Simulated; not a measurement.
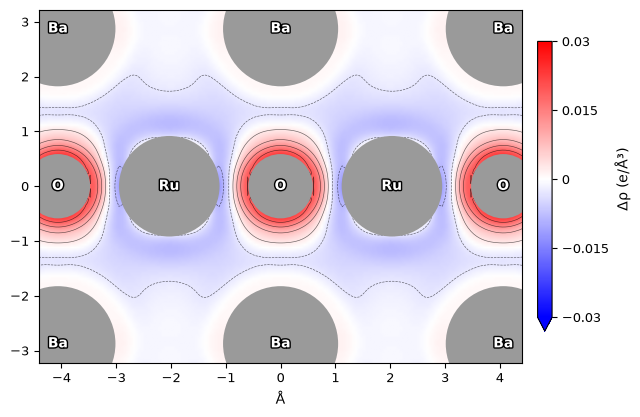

BaRuO3: difference of two self-consistent densities at the same geometry, ρ(r2SCAN) − ρ(PBE), on the (101̄) plane of the conventional cell. Grey discs cover the cores, where the PAW densities can't be compared. Cores are masked to 1.0 Å (Ba), 0.9 Å (Ru) and 0.6 Å (O).

Space group Pm-3m; spin-polarised. It comes out metallic at this level (no Hubbard term), which in such compounds can be an artefact. r2SCAN tends to overestimate the moments of metals. The cell comes from a database of computed structures, not from a measurement.

Both runs: unnamed code, scalar-relativistic, plane waves and PAW, same cutoff, k-points and PAW files (made with PBE).

How does the change of level move the electrons?

Against PBE, and outside the masked cores, the largest gain lies at the edge of the masked core of O, and the largest loss lies at the edge of the masked core of Ru.
Bader charges are Ba +1.56, Ru +1.70 and O −1.09 e with PBE and Ba +1.60, Ru +1.81 and O −1.14 e with r2SCAN.
At this volume the pressure is −1 GPa with PBE and −4 GPa with r2SCAN.
The integrated |spin density| goes from 2.5 to 2.6 μB in the cell of the calculation.

Run times: 64 s (r2SCAN) and 56 s (base cell), on 2 threads of Intel(R) Xeon(R) Processor @ 2.50GHz (Skylake/Cascade Lake), with other jobs on the host.
